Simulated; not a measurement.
```xyz
4
Lattice="3.5231 0.0000 0.0000 0.0000 3.5231 0.0000 0.0000 0.0000 3.5231" Properties=species:S:1:pos:R:3 pbc="T T T"
Ni    1.7615    1.7615    0.0000
Ni    1.7615    0.0000    1.7615
Ni    0.0000    1.7615    1.7615
Al    0.0000    0.0000    0.0000
```

Space group Pm-3m; a structure from a database of computed crystals, not necessarily the ambient phase; computed pressure about 7 GPa in this cell; the program warned that a starting moment wasn't kept; spin-polarised, but the moments vanished.

Level of theory: Kohn-Sham DFT of a periodic cell, PBE, built-in PAW.

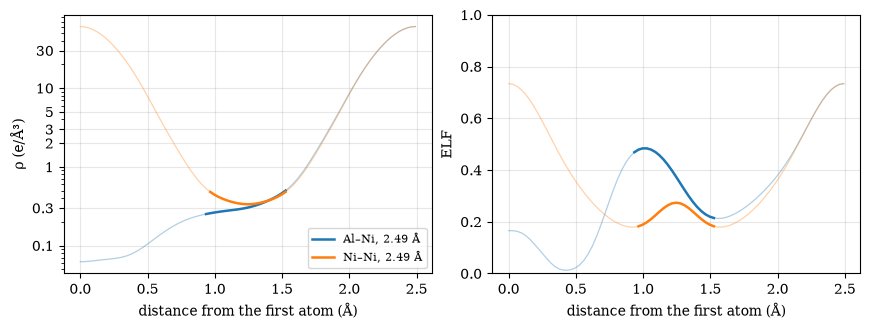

AlNi3. Valence pseudo-density and ELF along straight lines between neighbouring atoms. Thin, pale parts lie inside the atomic spheres.

The density is the valence pseudo-density of a PAW calculation; it isn't the true density close to the nuclei.

Compare the contacts.

Answer. Al–Ni (2.49 Å): ρ is about 0.3 e/Å³ halfway; the ELF is about 0.35 at the midpoint.
Ni–Ni (2.49 Å): the density is about 0.33 e/Å³ at the midpoint; the ELF is about 0.25 at the midpoint; no shared electron pair shows on this line.

The PBE band structure behind this (4 atoms in its input) took 5.6 s (wall time) on 2 threads of Arm Neoverse V1, with a peak memory of 0.37 GiB. Command: `dft run input.yaml --threads 2 --pin off --max-ram 5632MiB --backend cpu --events-out ev --progress --plain --runs-dir out`. The host was shared, so the time is rough. The program was a development build.
